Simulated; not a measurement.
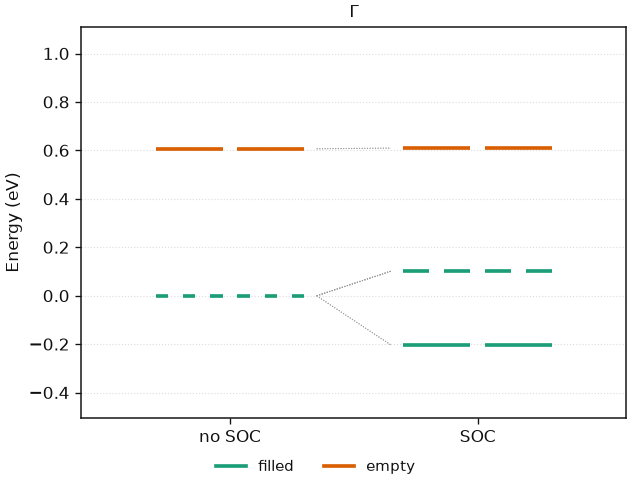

Levels at Γ, each bar one state with spin counted. Zero is the valence top without spin-orbit coupling, and the two sets are aligned on the mean of the six top valence states at Γ.

System: diamond-type Ge, space group Fd-3m (No. 227), 2 atoms in the primitive cell, volume scaled by a factor 0.94; cubic a = 5.542 Å. Run without spin-orbit coupling: PBE, built-in PAW, 8×8×8 k mesh, 420 eV cutoff, Fermi-Dirac smearing of 0.05 eV. Run with it: PBE, built-in PAW, 8×8×8 k mesh, 420 eV cutoff, Fermi-Dirac smearing of 0.05 eV. Neither carries moments.

Q: How does spin-orbit coupling split the valence top at Γ?

A: The threefold valence top at Γ (six states with spin) splits into a fourfold level on top and a twofold one 0.30 eV below it, the split-off level.

Q: What happens to the direct gaps?

A: The vertical gap goes from 0.61 to 0.51 eV at Γ. A third of the splitting is 0.10 eV, which accounts for the change at Γ: the fourfold level rises by about that much.

Q: And the smallest gap over all k points computed?

A: It narrows from 0.38 eV (valence top at Γ, conduction bottom at L) to 0.28 eV.

LDA, GGA and most meta-GGA functionals understate gaps.

Wall times with 2 atoms in the input: PBE single point, 0.83 s on 2 threads of Arm Neoverse V1; PBE single point with spin-orbit coupling, 11 s on 2 threads of Intel Xeon at 2.5 GHz (Skylake/Cascade Lake). Each time covers all that its run computed. The hosts were shared, so the times are rough. The program was a development build.
